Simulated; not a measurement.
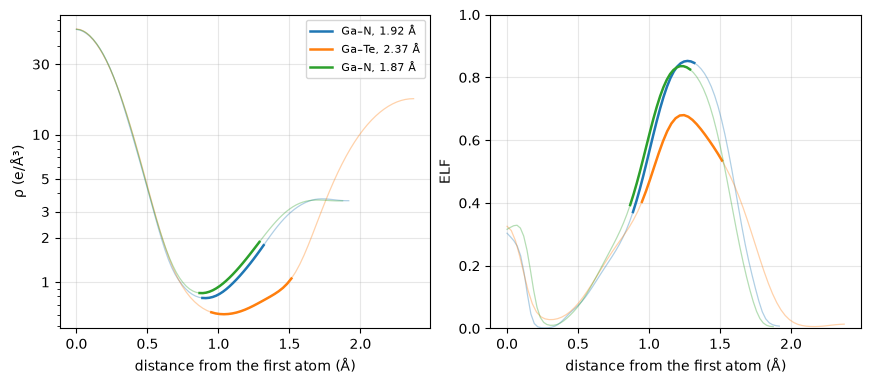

The picture shows: Ga18TeN17 (cell charge +1, with a compensating background) (cell with a defect). Valence charge density (pseudo) and ELF along straight lines between neighbouring atoms. Thin, pale parts lie inside the atomic spheres.

The calculation used an electronic-structure code, DFT LDA, scalar-relativistic, plane waves, PAW.

The density is the valence pseudo-density of a PAW calculation; it isn't the true density close to the nuclei.

Input file:

```
crystal:
  lattice:
    - [4.7276984762, -2.7295379879, 5.1384824027]
    - [0.0, 5.4590759758, 5.1384824027]
    - [-4.7276984762, -2.7295379879, 5.1384824027]
  atoms:
    - { symbol: Ga, position: [0.5722248483, 0.2382234118, 0.5769223799] }
    - { symbol: Ga, position: [0.2812168079, 0.6094349165, 0.6128748305] }
    - { symbol: Ga, position: [0.9425359292, 0.2791212796, 0.2818519758] }
    - { symbol: Ga, position: [0.2812110827, 0.2791251815, 0.9431792353] }
    - { symbol: Ga, position: [0.6122325936, 0.6094269006, 0.2818571] }
    - { symbol: Ga, position: [0.9425440471, 0.9481045539, 0.6128767343] }
    - { symbol: Ga, position: [0.2783932018, 0.945279058, 0.279039032] }
    - { symbol: Ga, position: [0.9437910156, 0.6106834723, 0.9444345267] }
    - { symbol: Ga, position: [0.6122329632, 0.9481028839, 0.9431858597] }
    - { symbol: Ga, position: [0.5175054607, 0.592761797, 0.926501642] }
    - { symbol: Ga, position: [0.2220747313, 0.8889661834, 0.8921139031] }
    - { symbol: Ga, position: [0.9277866256, 0.5904045484, 0.515417738] }
    - { symbol: Ga, position: [0.2220699812, 0.5583722814, 0.2227128524] }
    - { symbol: Ga, position: [0.5530341822, 0.8764514079, 0.5536798994] }
    - { symbol: Ga, position: [0.9192497376, 0.1849101201, 0.9299996294] }
    - { symbol: Ga, position: [0.2095568293, 0.2199269504, 0.5536751427] }
    - { symbol: Ga, position: [0.8914759405, 0.8889629805, 0.2227175251] }
    - { symbol: Ga, position: [0.5530364504, 0.219929377, 0.2101955634] }
    - { symbol: Te, position: [0.7296363795, 0.397087216, 0.7276306402] }
    - { symbol: "N", position: [0.395253558, 0.7409277901, 0.737753551] }
    - { symbol: "N", position: [0.0740351095, 0.4039922511, 0.395885149] }
    - { symbol: "N", position: [0.3952478541, 0.4039986466, 0.0746718144] }
    - { symbol: "N", position: [0.7370989996, 0.7409309954, 0.3958892412] }
    - { symbol: "N", position: [0.0740275398, 0.0621498782, 0.7377577115] }
    - { symbol: "N", position: [0.4050017573, 0.0718925186, 0.4056415172] }
    - { symbol: "N", position: [0.0694269965, 0.7363267633, 0.0700654123] }
    - { symbol: "N", position: [0.7371134605, 0.0621457275, 0.0746717628] }
    - { symbol: "N", position: [0.3314480919, 0.3446891031, 0.6784353436] }
    - { symbol: "N", position: [0.0219807182, 0.6888692027, 0.6827061237] }
    - { symbol: "N", position: [0.6777962719, 0.3446855564, 0.332088978] }
    - { symbol: "N", position: [0.0219733652, 0.3489471577, 0.022616363] }
    - { symbol: "N", position: [0.3494396546, 0.6814542294, 0.3500779742] }
    - { symbol: "N", position: [0.6777996564, -0.0016570169, 0.6784422886] }
    - { symbol: "N", position: [0.014566115, 0.0163272797, 0.3500791358] }
    - { symbol: "N", position: [0.6820580655, 0.6888681385, 0.0226203126] }
    - { symbol: "N", position: [0.3494360886, 0.016329806, 0.0152113509] }
  host:
    lattice:
      - [3.1517989841, 0.0, 0.0]
      - [-1.5758994921, 2.7295379879, 0.0]
      - [0.0, 0.0, 5.1384824027]
    atoms:
      - { symbol: Ga, position: [0.6666666667, 0.3333333333, 0.4992976319] }
      - { symbol: Ga, position: [0.3333333333, 0.6666666667, 0.9992976319] }
      - { symbol: "N", position: [0.6666666667, 0.3333333333, 0.8757023681] }
      - { symbol: "N", position: [0.3333333333, 0.6666666667, 0.3757023681] }
total_charge: 1
basis:
  ecutwfc: 420
  xc_grid: 2
kpoints:
  mp_grid: { grid: [2, 2, 2], shift: [0.5, 0.5, 0.5] }
hamiltonian:
  xc: lda
scf:
  occupations: { method: gaussian, width: 0.01 }
output:
  forces: true
  stress: false
  eigenvalues: true
  charged_corrections:
    defect_position: [0.73634523, 0.4030119, 0.73634523]
    epsilon: [[9.6936, 0.0, 0.0], [0.0, 9.6936, 0.0], [0.0, 0.0, 10.6831]]
  write_density: true
  write_potential: true
  elf: true
  volumetric_format: npy
relax:
  adjacent_minimum: "off"
  f_tol: 0.025
  max_steps: 45
```

Command:

```sh
dft run input.yaml --threads 4 --pin off --max-ram 8192MiB --backend cpu --events-out ev --progress --plain --runs-dir out
```

The fields are those of the relaxed geometry.

What can be read from the curves?

Ga–N (1.92 Å): ρ is about 0.79 e/Å³ halfway; the ELF peaks at about 0.85 in the valence shell of N, 0.6 Å from its nucleus, and is about 0.50 at the midpoint.
Ga–Te (2.37 Å): the density is about 0.65 e/Å³ at the midpoint; the ELF peaks at about 0.70 between the atoms.
Ga–N (1.87 Å): the density is about 0.86 e/Å³ at the midpoint; the ELF peaks at about 0.85 in the valence shell of N, 0.6 Å from its nucleus, and is about 0.50 at the midpoint.

Time and hardware: the LDA relaxation behind this (36 atoms in its input) took 3.8 min of wall time on 4 threads of AMD EPYC (Zen 3), with a peak memory of 1.7 GiB. The machine was shared, and the program was a development build.
